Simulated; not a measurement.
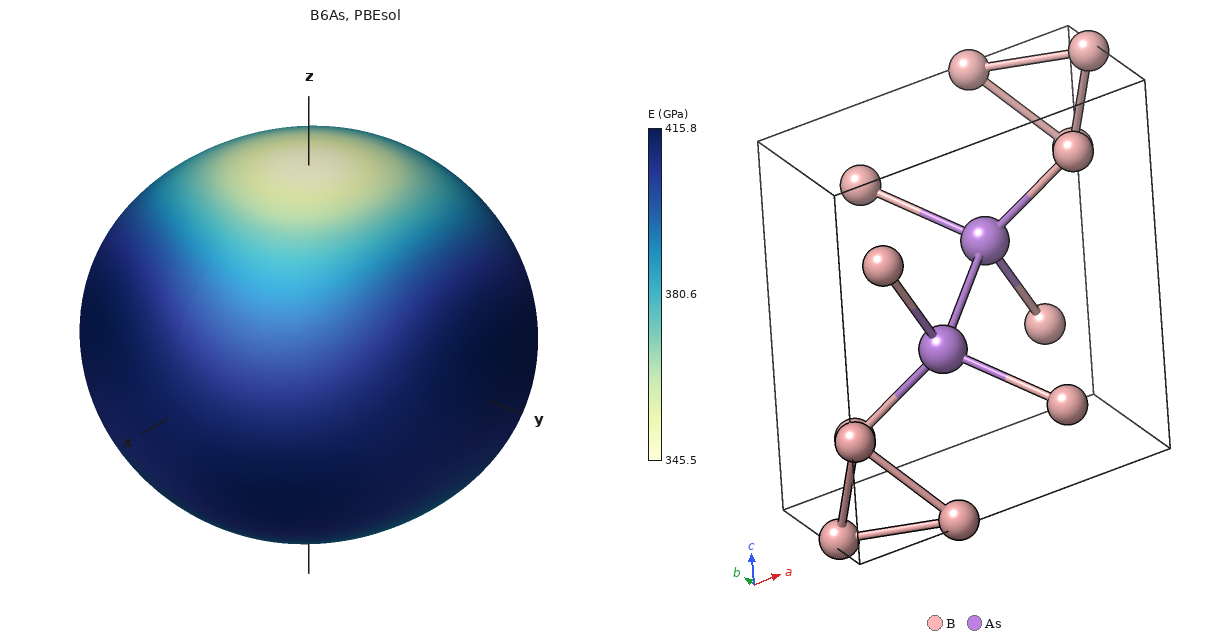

Plotted: Young's modulus as a surface whose radius and colour give its value in each direction for B₆As, space group R-3m (No. 166). The cell is drawn beside the plot.

Structure:
```xyz
14
Lattice="3.0614 1.7675 3.9479 -3.0614 1.7675 3.9479 0.0000 -3.5350 3.9479" Properties=species:S:1:pos:R:3 pbc="T T T"
B     0.0000   -1.0923    1.4055
B    -0.9459    0.5461    1.4055
B     1.6813   -0.9707    7.5648
B     0.0000    1.9414    7.5648
B    -1.6813   -0.9707    7.5648
B     1.6813    0.9707    4.2788
B    -1.6813    0.9707    4.2788
B     0.0000   -1.9414    4.2788
B     0.9459   -0.5461   10.4381
B     0.0000    1.0923   10.4381
B    -0.9459   -0.5461   10.4381
B     0.9459    0.5461    1.4055
As    0.0000    0.0000    7.1156
As    0.0000    0.0000    4.7280
```

Computed with an electronic-structure code: elastic stress-strain coefficients at zero temperature from small strains of the given cell, Voigt order xx yy zz yz xz xy, Cartesian axes of the cell vectors; plane waves with PAW datasets, Γ-centred k mesh. Level: PBEsol, no spin polarisation.

wave cutoff 420 eV; k mesh 6×6×6; occupations fixed; ions relaxed; strain amplitude 0.002.

How anisotropic is Young's modulus?

Answer. Over all directions E runs from 345 to 416 GPa, a ratio of 1.20.

What is E along the Cartesian axes and along their diagonal?

Answer. E is 413 GPa along x, 413 GPa along y and 345 GPa along z, and 395 GPa along the body diagonal x + y + z.

Run time: a run of the PBEsol elastic-constant calculation behind this (14 atoms in its input) took 75 s (wall time) on 4 threads of Intel Xeon 6985P-C (Granite Rapids), with a peak memory of 0.83 GiB. Launch command: `dft run input.yaml --threads 4 --pin off --max-ram 12288MiB --backend cpu --events-out ev --progress --plain --runs-dir out`. The host was shared, and the program was a development build.
